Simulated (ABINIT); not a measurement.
# Single-point calculation of Ni3Si

System: Ni3Si (Pm-3m, 4 atoms in the cell).
Method: Kohn-Sham DFT of a periodic cell, PBEsol, JTH PAW PBE v2.0, spin-polarised (ABINIT 10.8.3).

The structure derives from an entry of the Crystallography Open Database.

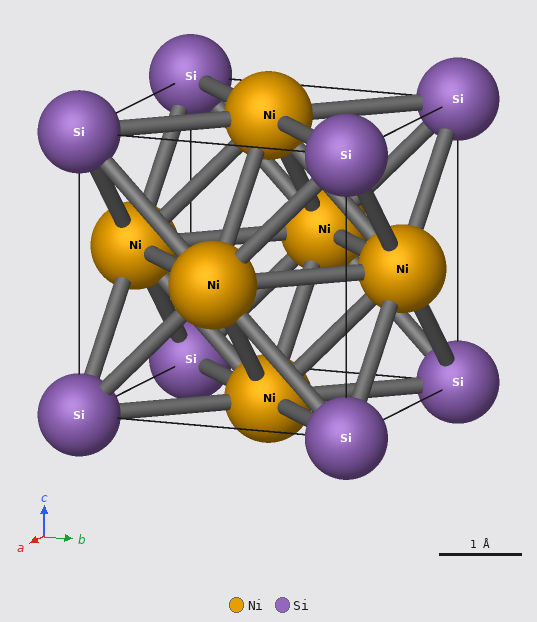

**Figure 1.** The input geometry (ball-and-stick view of the cell of the calculation, seen slightly off an axis). An atom can appear more than once, as a periodic image.

Summary

```json
{"quantity": "outcome", "value": "converged"}
{"quantity": "space group (tolerance 0.01 Å)", "value": "Pm-3m (221)"}
{"quantity": "electrons treated", "value": "58"}
{"quantity": "free energy", "value": "−14050.8418 eV"}
{"quantity": "Fermi energy", "value": "11.409 eV"}
{"quantity": "gap on the k-point mesh", "value": "none (metallic)"}
{"quantity": "net moment of the cell", "value": "0.00 μB"}
{"quantity": "pressure", "value": "−13.50 GPa"}
{"quantity": "largest force (length of the vector)", "value": "under 0.001 eV/Å"}
{"quantity": "hardware", "value": "1 thread of Arm Neoverse V2, 24 GiB of memory available, shared host"}
{"quantity": "wall time", "value": "11 min"}
{"quantity": "peak memory", "value": "0.33 GiB"}
```

Notes

The cell is under a tension of 13.5 GPa at this level, so it is not at its equilibrium volume.

Input file
```
# Pseudopotentials
pp_dirpath "./"
pseudos "Ni.GGA_PBE-JTH.xml, Si.GGA_PBE-JTH.xml"

# Structure
acell 3*1.0 Angstrom
rprim
     3.5420000000     0.0000000000     0.0000000000
     0.0000000000     3.5420000000     0.0000000000
     0.0000000000     0.0000000000     3.5420000000
ntypat 2
znucl 28 14
natom 4
typat 1 1 1 2
xcart
     1.7710000000     1.7710000000     0.0000000000
     1.7710000000     0.0000000000     1.7710000000
     0.0000000000     1.7710000000     1.7710000000
     0.0000000000     0.0000000000     0.0000000000 Angstrom

# Plane-wave basis
ecut 1115.666836 eV
pawecutdg 63.0
pawxcdev 0

# k points
kptopt 1
ngkpt 8 8 8
nshiftk 1
shiftk 0.0 0.0 0.0

# Exchange and correlation
ixc -116133

# Bands and occupations
nband 36
occopt 3
tsmear 0.05 eV

# Spin
nsppol 2
spinat
     0.0000000000     0.0000000000     1.0000000000
     0.0000000000     0.0000000000     1.0000000000
     0.0000000000     0.0000000000     1.0000000000
     0.0000000000     0.0000000000     0.0000000000

# SCF cycle
nstep 100
tolvrs 1.0e-9

# Output
iomode 3
prtwf 0
prtden 0
prteig 0
prtebands 0
```

Launched with:
```bash
abinit run.abi > log 2>&1
```

The program's output
```
.Version 10.8.3 of ABINIT
 Symmetries : space group Pm -3 m (#221); Bravais cP (primitive cubic)
================================================================================
 Values of the parameters that define the memory need of the present run
     intxc =       0    ionmov =       0      iscf =      17    lmnmax =      18
     lnmax =       6     mgfft =      40  mpssoang =       3    mqgrid =    3001
     natom =       4  nloc_mem =       2    nspden =       2   nspinor =       1
    nsppol =       2      nsym =      48    n1xccc =       1    ntypat =       2
    occopt =       3   xclevel =       2
       mpw =        3795          nfft =       64000          nkpt =          35
 PAW method is used; the additional fine FFT grid is defined by:
   mgfftf=        48    nfftf =    110592
================================================================================
================================================================================

--------------------------------------------------------------------------------
------------- Echo of variables that govern the present computation ------------
--------------------------------------------------------------------------------
 -outvars: echo values of preprocessed input variables --------
            acell      1.8897261259E+00  1.8897261259E+00  1.8897261259E+00 Bohr
              amu      5.86900000E+01  2.80855000E+01
             ecut      4.10000000E+01 Hartree
              ixc     -116133
         kptrlatt        8    0    0      0    8    0      0    0    8
          kptrlen      5.35472795E+01
            natom           4
            nband          36
            ngfft          40      40      40
          ngfftdg          48      48      48
             nkpt          35
           nspden           2
           nsppol           2
            nstep         100
             nsym          48
           ntypat           2
           occopt           3
        pawecutdg      6.30000000E+01 Hartree
         pawxcdev           0
           prtden           0
        prtebands           0
           prteig           0
            prtwf           0
            rprim      3.5420000000E+00  0.0000000000E+00  0.0000000000E+00
                       0.0000000000E+00  3.5420000000E+00  0.0000000000E+00
                       0.0000000000E+00  0.0000000000E+00  3.5420000000E+00
          spgroup         221
           spinat      0.0000000000E+00  0.0000000000E+00  1.0000000000E+00
                       0.0000000000E+00  0.0000000000E+00  1.0000000000E+00
                       0.0000000000E+00  0.0000000000E+00  1.0000000000E+00
                       0.0000000000E+00  0.0000000000E+00  0.0000000000E+00
           tolvrs      1.00000000E-09
           tsmear      1.83746611E-03 Hartree
            typat      1  1  1  2
           useylm           1
           xangst      1.7710000000E+00  1.7710000000E+00  0.0000000000E+00
                       1.7710000000E+00  0.0000000000E+00  1.7710000000E+00
                       0.0000000000E+00  1.7710000000E+00  1.7710000000E+00
                       0.0000000000E+00  0.0000000000E+00  0.0000000000E+00
            xcart      3.3467049690E+00  3.3467049690E+00  0.0000000000E+00
                       3.3467049690E+00  0.0000000000E+00  3.3467049690E+00
                       0.0000000000E+00  3.3467049690E+00  3.3467049690E+00
                       0.0000000000E+00  0.0000000000E+00  0.0000000000E+00
             xred      5.0000000000E-01  5.0000000000E-01  0.0000000000E+00
                       5.0000000000E-01  0.0000000000E+00  5.0000000000E-01
                       0.0000000000E+00  5.0000000000E-01  5.0000000000E-01
                       0.0000000000E+00  0.0000000000E+00  0.0000000000E+00
            znucl       28.00000   14.00000

================================================================================

 chkinp: Checking input parameters for consistency.

================================================================================
== DATASET  1 ==================================================================

--- !DatasetInfo
iteration_state: {dtset: 1, }
dimensions: {natom: 4, nkpt: 35, mband: 36, nsppol: 2, nspinor: 1, nspden: 2, mpw: 3795, }
cutoff_energies: {ecut:  41.0, pawecutdg:  63.0, }
electrons: {nelect:   5.80000000E+01, charge:   0.00000000E+00, occopt:   3.00000000E+00, tsmear:   1.83746611E-03, }
meta: {optdriver: 0, ionmov: 0, optcell: 0, iscf: 17, paral_kgb: 0, }
...

 Real(R)+Recip(G) space primitive vectors, cartesian coordinates (Bohr,Bohr^-1):
 R(1)=  6.6934099  0.0000000  0.0000000  G(1)=  0.1494007  0.0000000  0.0000000
 R(2)=  0.0000000  6.6934099  0.0000000  G(2)=  0.0000000  0.1494007  0.0000000
 R(3)=  0.0000000  0.0000000  6.6934099  G(3)=  0.0000000  0.0000000  0.1494007
 Unit cell volume ucvol=  2.9987639E+02 bohr^3
 Angles (23,13,12)=  9.00000000E+01  9.00000000E+01  9.00000000E+01 degrees

 Coarse grid specifications (used for wave-functions):

 getcut: wavevector=  0.0000  0.0000  0.0000  ngfft=  40  40  40
         ecut(hartree)=     41.000   => boxcut(ratio)=   2.07327

 Fine grid specifications (used for densities):

 getcut: wavevector=  0.0000  0.0000  0.0000  ngfft=  48  48  48
         ecut(hartree)=     63.000   => boxcut(ratio)=   2.00705

--- Pseudopotential description ------------------------------------------------
- pspini: atom type   1  psp file is ./Ni.GGA_PBE-JTH.xml
 Pseudopotential format is: paw10
 basis_size (lnmax)=  6 (lmn_size= 18), orbitals=   0   0   1   1   2   2
 Spheres core radius: rc_sph= 1.81432190
 Shapefunction is SIN type: shapef(r)=[sin(pi*r/rshp)/(pi*r/rshp)]**2
 Radius for shape functions =  1.60094920
 Compensation charge density is not taken into account in XC energy/potential

- pspini: atom type   2  psp file is ./Si.GGA_PBE-JTH.xml
 Pseudopotential format is: paw10
 basis_size (lnmax)=  4 (lmn_size=  8), orbitals=   0   0   1   1
 Spheres core radius: rc_sph= 1.90944987
 Shapefunction is BESSEL type: shapef(r,l)=aa(1,l)*jl(q(1,l)*r)+aa(2,l)*jl(q(2,l)*r)
 Radius for shape functions =  1.60149249
 Compensation charge density is not taken into account in XC energy/potential

   4.10112370E+03                                ecore*ucvol(ha*bohr**3)
--------------------------------------------------------------------------------

================================================================================

--- !BeginCycle
iteration_state: {dtset: 1, }
solver: {iscf: 17, nstep: 100, nline: 4, wfoptalg: 10, }
tolerances: {tolvrs: 1.00E-09, }
...

     iter   Etot(hartree)      deltaE(h)  residm     nres2   difmagsph maxmagsph
 ETOT  1  -514.14753281940    -5.141E+02 5.829E+00 1.218E+02 2.433E-01 2.433E-01
 ETOT  2  -517.01879347562    -2.871E+00 9.397E-01 6.059E+02 1.893E-01 5.403E-02
 ETOT  3  -516.37215488382     6.466E-01 4.208E-01 1.276E+01 8.929E-02 1.433E-01
 ETOT  4  -516.35552607982     1.663E-02 2.795E-02 1.470E+00 1.060E-02 1.327E-01
 ETOT  5  -516.35776130823    -2.235E-03 4.566E-02 2.677E-01 3.393E-02 9.878E-02
 ETOT  6  -516.35917011356    -1.409E-03 6.120E-03 8.470E-01 4.144E-02 5.734E-02
 ETOT  7  -516.35874294470     4.272E-04 2.090E-03 6.109E-02 1.938E-02 3.796E-02
 ETOT  8  -516.35887856688    -1.356E-04 1.735E-03 5.652E-03 3.036E-02 7.592E-03
 ETOT  9  -516.35889869703    -2.013E-05 8.532E-04 9.840E-04 3.896E-03 3.696E-03
 ETOT 10  -516.35890811899    -9.422E-06 7.391E-04 5.746E-04 2.273E-03 1.423E-03
 ETOT 11  -516.35891071262    -2.594E-06 4.326E-04 1.191E-04 1.275E-03 1.483E-04
 ETOT 12  -516.35891190353    -1.191E-06 5.150E-04 4.665E-06 5.014E-05 1.033E-04
 ETOT 13  -516.35891250119    -5.977E-07 3.145E-04 9.953E-07 9.015E-05 1.312E-05
 ETOT 14  -516.35891279783    -2.966E-07 3.194E-04 7.404E-07 1.658E-05 3.660E-06
 ETOT 15  -516.35891295938    -1.615E-07 1.804E-04 2.217E-07 4.746E-05 4.401E-05
 ETOT 16  -516.35891305048    -9.110E-08 1.681E-04 2.371E-07 3.015E-05 1.385E-05
 ETOT 17  -516.35891310330    -5.283E-08 9.066E-05 5.235E-08 4.307E-06 1.816E-05
 ETOT 18  -516.35891313446    -3.116E-08 8.077E-05 7.347E-08 1.140E-05 6.758E-06
 ETOT 19  -516.35891315301    -1.855E-08 4.258E-05 1.971E-08 8.523E-07 7.006E-06
 ETOT 20  -516.35891316415    -1.114E-08 3.713E-05 1.781E-08 5.624E-06 1.382E-06
 ETOT 21  -516.35891317088    -6.733E-09 2.991E-05 6.221E-09 4.266E-06 5.648E-06
 ETOT 22  -516.35891317495    -4.068E-09 2.710E-05 6.976E-09 2.095E-06 3.553E-06
 ETOT 23  -516.35891317743    -2.474E-09 2.546E-05 3.481E-09 1.633E-07 3.677E-06
 ETOT 24  -516.35891317892    -1.493E-09 2.293E-05 1.565E-09 6.202E-07 3.057E-06
 ETOT 25  -516.35891317984    -9.230E-10 2.135E-05 9.628E-10 4.483E-07 3.505E-06

 At SCF step   25       nres2   =  9.63E-10 < tolvrs=  1.00E-09 =>converged.

 Cartesian components of stress tensor (hartree/bohr^3)
  sigma(1 1)=  4.58741267E-04  sigma(3 2)=  0.00000000E+00
  sigma(2 2)=  4.58741267E-04  sigma(3 1)=  0.00000000E+00
  sigma(3 3)=  4.58741267E-04  sigma(2 1)=  0.00000000E+00

--- !ResultsGS
iteration_state: {dtset: 1, }
comment   : Summary of ground state results
lattice_vectors:
- [  6.6934099,   0.0000000,   0.0000000, ]
- [  0.0000000,   6.6934099,   0.0000000, ]
- [  0.0000000,   0.0000000,   6.6934099, ]
lattice_lengths: [   6.69341,    6.69341,    6.69341, ]
lattice_angles: [ 90.000,  90.000,  90.000, ] # degrees, (23, 13, 12)
lattice_volume:   2.9987639E+02
convergence: {deltae: -9.230E-10, res2:  9.628E-10, residm:  2.135E-05, diffor: null, }
etotal    :  -5.16358913E+02
entropy   :   0.00000000E+00
fermie    :   4.19258902E-01
cartesian_stress_tensor: # hartree/bohr^3
- [  4.58741267E-04,   0.00000000E+00,   0.00000000E+00, ]
- [  0.00000000E+00,   4.58741267E-04,   0.00000000E+00, ]
- [  0.00000000E+00,   0.00000000E+00,   4.58741267E-04, ]
pressure_GPa:  -1.3497E+01
xred      :
- [  5.0000E-01,   5.0000E-01,   0.0000E+00, Ni]
- [  5.0000E-01,   0.0000E+00,   5.0000E-01, Ni]
- [  0.0000E+00,   5.0000E-01,   5.0000E-01, Ni]
- [  0.0000E+00,   0.0000E+00,   0.0000E+00, Si]
cartesian_forces: # hartree/bohr
- [ -0.00000000E+00,  -0.00000000E+00,  -0.00000000E+00, ]
- [ -0.00000000E+00,  -0.00000000E+00,  -0.00000000E+00, ]
- [ -0.00000000E+00,  -0.00000000E+00,  -0.00000000E+00, ]
- [ -0.00000000E+00,  -0.00000000E+00,  -0.00000000E+00, ]
force_length_stats: {min:   0.00000000E+00, max:   0.00000000E+00, mean:   0.00000000E+00, }
...

 Integrated electronic and magnetization densities in atomic spheres:
 ------------------------------------------------------------------------------------------------------------
 Radius=ratsph(iatom), smearing ratsm=  0.0000. Diff(up-dn)=approximate z local magnetic moment.
    Atom    Radius    up_density   dn_density  Total(up+dn)  Diff(up-dn)
    1 Ni   1.81432     7.928757     7.928754     15.857511     0.000004
    2 Ni   1.81432     7.928757     7.928754     15.857511     0.000004
    3 Ni   1.81432     7.928757     7.928754     15.857511     0.000004
    4 Si   1.90945     0.737992     0.737992      1.475984    -0.000000
 ------------------------------------------------------------------------------------------------------------
  Sum:                24.524263    24.524253     49.048516     0.000010
 Total magnetization (from the atomic spheres):                0.000010
 Total magnetization (exact up - dn):                          0.000007

================================================================================

 ----iterations are completed or convergence reached----

 Mean square residual over all n,k,spin=   25.097E-09; max=  21.346E-06
 reduced coordinates (array xred) for    4 atoms
       0.500000000000      0.500000000000      0.000000000000
       0.500000000000      0.000000000000      0.500000000000
       0.000000000000      0.500000000000      0.500000000000
       0.000000000000      0.000000000000      0.000000000000
 rms dE/dt=  0.0000E+00; max dE/dt=  0.0000E+00; dE/dt below (all hartree)
    1       0.000000000000      0.000000000000      0.000000000000
    2       0.000000000000      0.000000000000      0.000000000000
    3       0.000000000000      0.000000000000      0.000000000000
    4       0.000000000000      0.000000000000      0.000000000000

 cartesian coordinates (angstrom) at end:
    1      1.77100000000000     1.77100000000000     0.00000000000000
    2      1.77100000000000     0.00000000000000     1.77100000000000
    3      0.00000000000000     1.77100000000000     1.77100000000000
    4      0.00000000000000     0.00000000000000     0.00000000000000

 cartesian forces (hartree/bohr) at end:
    1     -0.00000000000000    -0.00000000000000    -0.00000000000000
    2     -0.00000000000000    -0.00000000000000    -0.00000000000000
    3     -0.00000000000000    -0.00000000000000    -0.00000000000000
    4     -0.00000000000000    -0.00000000000000    -0.00000000000000
 frms,max,avg= 0.0000000E+00 0.0000000E+00   0.000E+00  0.000E+00  0.000E+00 h/b

 cartesian forces (eV/Angstrom) at end:
    1     -0.00000000000000    -0.00000000000000    -0.00000000000000
    2     -0.00000000000000    -0.00000000000000    -0.00000000000000
    3     -0.00000000000000    -0.00000000000000    -0.00000000000000
    4     -0.00000000000000    -0.00000000000000    -0.00000000000000
 frms,max,avg= 0.0000000E+00 0.0000000E+00   0.000E+00  0.000E+00  0.000E+00 e/A
 length scales=  1.889726125908  1.889726125908  1.889726125908 bohr
              =  1.000000000000  1.000000000000  1.000000000000 angstroms
 Fermi (or HOMO) energy (hartree) =   0.41926   Average Vxc (hartree)=  -0.48201
 Magnetization (Bohr magneton)=  7.37797221E-06
 Total spin up =  2.90000037E+01   Total spin down =  2.89999963E+01
 Eigenvalues (hartree) for nkpt=  35  k points, SPIN UP:
 kpt#   1, nband= 36, wtk=  0.00195, kpt=  0.0000  0.0000  0.0000 (reduced coord)
  -3.35980   -3.35864   -3.35864   -1.91218   -1.91218   -1.91218   -1.91035   -1.91035
  -1.91035   -1.90472   -1.90472   -1.90472   -0.01328    0.24443    0.27490    0.27490
   0.29337    0.29337    0.29337    0.36443    0.36443    0.36443    0.38626    0.38626
   0.38626    0.39769    0.39769    0.40914    0.42016    0.42016    0.42016    0.58484
   0.64628    0.64628    0.79538    0.79538
      occupation numbers for kpt#   1
   1.00000    1.00000    1.00000    1.00000    1.00000    1.00000    1.00000    1.00000
   1.00000    1.00000    1.00000    1.00000    1.00000    1.00000    1.00000    1.00000
   1.00000    1.00000    1.00000    1.00000    1.00000    1.00000    1.00000    1.00000
   1.00000    0.99999    0.99999    0.99595    0.37973    0.37973    0.37973    0.00000
   0.00000    0.00000    0.00000    0.00000
 prteigrs : prtvol=0 or 1, do not print more k-points.

 Eigenvalues (hartree) for nkpt=  35  k points, SPIN DOWN:
 kpt#   1, nband= 36, wtk=  0.00195, kpt=  0.0000  0.0000  0.0000 (reduced coord)
  -3.35980   -3.35864   -3.35864   -1.91218   -1.91218   -1.91218   -1.91035   -1.91035
  -1.91035   -1.90472   -1.90472   -1.90472   -0.01328    0.24443    0.27490    0.27490
   0.29337    0.29337    0.29337    0.36443    0.36443    0.36443    0.38626    0.38626
   0.38626    0.39769    0.39769    0.40914    0.42016    0.42016    0.42016    0.58484
   0.64628    0.64628    0.79538    0.79538
      occupation numbers for kpt#   1
   1.00000    1.00000    1.00000    1.00000    1.00000    1.00000    1.00000    1.00000
   1.00000    1.00000    1.00000    1.00000    1.00000    1.00000    1.00000    1.00000
   1.00000    1.00000    1.00000    1.00000    1.00000    1.00000    1.00000    1.00000
   1.00000    0.99999    0.99999    0.99595    0.37970    0.37970    0.37970    0.00000
   0.00000    0.00000    0.00000    0.00000
 prteigrs : prtvol=0 or 1, do not print more k-points.

--- !EnergyTerms
iteration_state     : {dtset: 1, }
comment             : Components of total free energy in Hartree
kinetic             :  8.84843833853519E+01
hartree             :  1.45223010401533E+02
xc                  : -2.22486264998139E+01
Ewald energy        : -3.12794308692021E+02
psp_core            :  1.36760473651637E+01
local_psp           : -4.12995688899390E+02
PAW spherical_terms : -1.57030460152758E+01
internal            : -5.16358228954452E+02
'-kT*entropy'       : -6.86346347346718E-04
total_energy        : -5.16358915300799E+02
total_energy_eV     : -1.40508418858058E+04
...

--- !EnergyTermsDC
iteration_state     : {dtset: 1, }
comment             : '"Double-counting" decomposition of free energy'
band_energy         : -4.37197594075974E+01
Ewald energy        : -3.12794308692021E+02
psp_core            :  1.36760473651637E+01
xc_dc               : -1.39757011159349E+02
PAW spherical_terms : -3.37631949396916E+01
internal            : -5.16358226833495E+02
'-kT*entropy'       : -6.86346347346718E-04
total_energy_dc     : -5.16358913179842E+02
total_energy_dc_eV  : -1.40508418280917E+04
...

--- !EnergyTermsWithPAWCore
iteration_state     : {dtset: 1, }
comment             : 'Components of total free energy, including PAW core contributions'
Total energy        : -4.84814144633529E+03
Total energy DC     : -4.84814144421433E+03
Total energy (eV)   : -1.31924649471379E+05
Total energy DC (eV): -1.31924649413664E+05
...

 Cartesian components of stress tensor (hartree/bohr^3)
  sigma(1 1)=  4.58741267E-04  sigma(3 2)=  0.00000000E+00
  sigma(2 2)=  4.58741267E-04  sigma(3 1)=  0.00000000E+00
  sigma(3 3)=  4.58741267E-04  sigma(2 1)=  0.00000000E+00

-Cartesian components of stress tensor (GPa)         [Pressure= -1.3497E+01 GPa]
- sigma(1 1)=  1.34966341E+01  sigma(3 2)=  0.00000000E+00
- sigma(2 2)=  1.34966341E+01  sigma(3 1)=  0.00000000E+00
- sigma(3 3)=  1.34966341E+01  sigma(2 1)=  0.00000000E+00

== END DATASET(S) ==============================================================
================================================================================

 -outvars: echo values of variables after computation  --------
            acell      1.8897261259E+00  1.8897261259E+00  1.8897261259E+00 Bohr
           etotal     -5.1635891318E+02
            fcart     -0.0000000000E+00 -0.0000000000E+00 -0.0000000000E+00
                      -0.0000000000E+00 -0.0000000000E+00 -0.0000000000E+00
                      -0.0000000000E+00 -0.0000000000E+00 -0.0000000000E+00
                      -0.0000000000E+00 -0.0000000000E+00 -0.0000000000E+00
            rprim      3.5420000000E+00  0.0000000000E+00  0.0000000000E+00
                       0.0000000000E+00  3.5420000000E+00  0.0000000000E+00
                       0.0000000000E+00  0.0000000000E+00  3.5420000000E+00
           strten      4.5874126719E-04  4.5874126719E-04  4.5874126719E-04
                       0.0000000000E+00  0.0000000000E+00  0.0000000000E+00
           xangst      1.7710000000E+00  1.7710000000E+00  0.0000000000E+00
                       1.7710000000E+00  0.0000000000E+00  1.7710000000E+00
                       0.0000000000E+00  1.7710000000E+00  1.7710000000E+00
                       0.0000000000E+00  0.0000000000E+00  0.0000000000E+00
             xred      5.0000000000E-01  5.0000000000E-01  0.0000000000E+00
                       5.0000000000E-01  0.0000000000E+00  5.0000000000E-01
                       0.0000000000E+00  5.0000000000E-01  5.0000000000E-01
                       0.0000000000E+00  0.0000000000E+00  0.0000000000E+00
 Calculation completed.
```
